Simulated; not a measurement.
System: Pb.

```cif
data_structure
_symmetry_space_group_name_H-M 'P 1'
_symmetry_Int_Tables_number 1
_cell_length_a 4.8490
_cell_length_b 4.8490
_cell_length_c 4.8490
_cell_angle_alpha 90.000
_cell_angle_beta 90.000
_cell_angle_gamma 90.000
_cell_volume 114.01
loop_
_atom_site_label
_atom_site_type_symbol
_atom_site_fract_x
_atom_site_fract_y
_atom_site_fract_z
_atom_site_occupancy
Pb1 Pb 0.00000 0.00000 0.00000 1
Pb2 Pb 0.50000 0.50000 0.00000 1
Pb3 Pb 0.50000 0.00000 0.50000 1
Pb4 Pb 0.00000 0.50000 0.50000 1
```

Space group Fm-3m; computed pressure about 3 GPa in this cell.

The calculation used an electronic-structure code, Kohn-Sham DFT of a periodic cell, r2SCAN50, built-in PAW.

Q: What can the converged valence pseudo-density and electron localisation function tell about the bonding?

A: Pb–Pb (3.43 Å): ρ is about 0.14 e/Å³ halfway; the ELF is about 0.25 at the midpoint: no localised pair shows between them.

Q: Does the calculation make it a metal, or give it a gap?

A: It has no gap at the Fermi level at this level of theory.

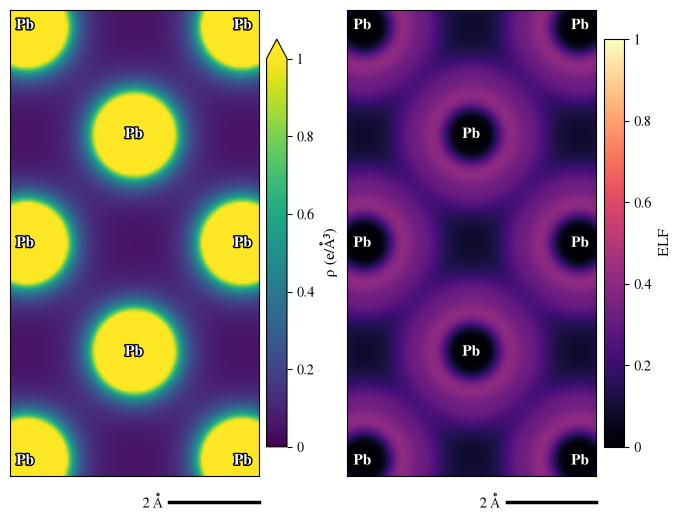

Computed valence pseudo-density and electron localisation function on the (001) plane of the conventional cell, in this order. 

The density is the valence pseudo-density of a PAW calculation; it isn't the true density close to the nuclei.

The r2SCAN50 single point behind this took 9.8 s of wall time on 2 threads of Intel Xeon Platinum 8488C (Sapphire Rapids), with a peak memory of 0.74 GiB. Launch command: `dft run input.yaml --threads 2 --pin off --max-ram 5632MiB --backend cpu --events-out ev --progress --plain --runs-dir out`. The host was shared, so the time is rough. The program was a development build.
